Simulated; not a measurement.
# Fermi surface of LaMg3 in space group P4/mmm

Input

```yaml
crystal:
  lattice:
    - [4.752653, 0.0, 0.0]
    - [0.0, 4.752653, 0.0]
    - [0.0, 0.0, 4.966865]
  atoms:
    - { symbol: La, position: [0.0, 0.0, 0.0] }
    - { symbol: Mg, position: [0.5, 0.0, 0.5] }
    - { symbol: Mg, position: [0.5, 0.5, 0.0] }
    - { symbol: Mg, position: [0.0, 0.5, 0.5] }
basis:
  ecutwfc: 500
kpoints:
  mp_grid: { grid: [8, 8, 8] }
hamiltonian:
  xc: r2scan
scf:
  occupations: { method: gaussian, width: 0.05 }
output:
  forces: true
  eigenvalues: true
  eigenstates:
    nscf_kmesh: { grid: [24, 24, 22] }
    top_band: c6
    de_dk: true
    localisation: true
  stress: true
checkpoint:
  write: ck
  compress: false
  write_wavefunctions: false
  write_every: 100000
```

Run with:

```sh
dft run input.yaml --threads 1 --pin off --max-ram 3072MiB --backend cpu --events-out ev --progress --plain --runs-dir out
```

Computed with DFT r2SCAN, scalar-relativistic, plane waves, PAW; levels and slopes on a dense k mesh at the converged density. No spin polarisation. k mesh for the levels: 24×24×22. The geometry was not relaxed. The cell comes from a database of computed structures, not from a measurement.

### 1. The sheets

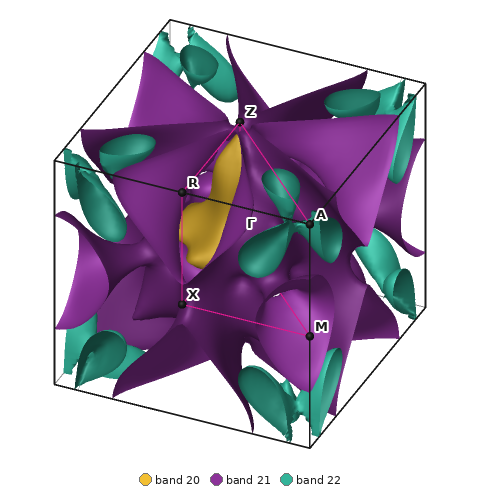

Fermi surface of this crystal. Each colour is one band. The brighter face of a sheet looks towards empty states.

Q: Describe the Fermi surface sheet by sheet.

A: Three bands cross the Fermi level; this is a three-dimensional metal.

Band 20: one hole pocket centred at Γ (3.9 % of the zone).
Band 21: a sheet that is open in all directions, neither an electron nor a hole pocket (the band is filled at A and X and empty at Γ, M and R).
Band 22: one electron pocket in a ring or shell around A (2.9 % of the zone) and four electron pockets on the A–Z line (each 0.27 % of the zone).
A pocket cut by a face of the zone is counted once with the part on the opposite face.
The shape of the surface of band 20 and band 21 changes its kind within 0.03 eV of this level, so small parts may appear, vanish, join or separate.

### 2. Speeds

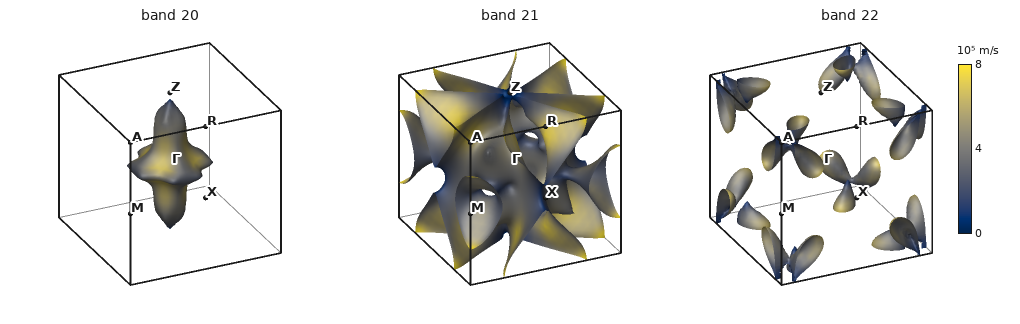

Fermi surface of this crystal, coloured by the Fermi speed.

Q: Give the range and mean of the Fermi speed for each band.

A: Band 20: 2.8 to 6.7 × 10⁵ m/s over most of the sheet, 4.3 × 10⁵ m/s on average over states. Band 21: 1.8 to 7.0 × 10⁵ m/s over most of the sheet, 3.6 × 10⁵ m/s on average over states. Band 22: 1.2 to 6.0 × 10⁵ m/s over most of the sheet, 3.1 × 10⁵ m/s on average over states.

Q: Which of these bands adds most to the density of states at the Fermi level?

A: Band 21, with 2.8 of 4.3 states/eV per cell.

### 3. Weight on the atoms

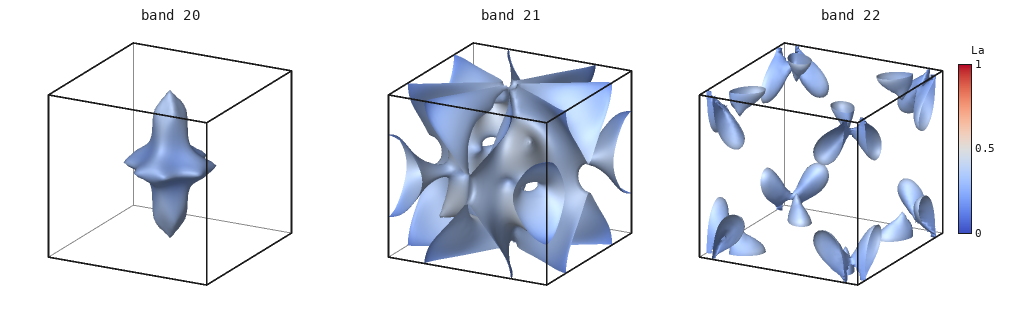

Fermi surface of this crystal, coloured by the weight of the states on La (Voronoi cells).

Q: On which elements do the states at the Fermi level lie?

A: Band 20: Mg (68 %) and La (32 %). Band 21: Mg (64 %) and La (36 %). Band 22: Mg (70 %) and La (30 %).

Spin-orbit coupling is left out; with La it can split, shift or remove sheets. Necks and pockets thinner than about two mesh steps aren't resolved, so separate pockets may in truth be joined.

Time for the whole run: 4.2 min on 1 thread of Arm Neoverse V2, on a shared host, peak memory 2.1 GiB.
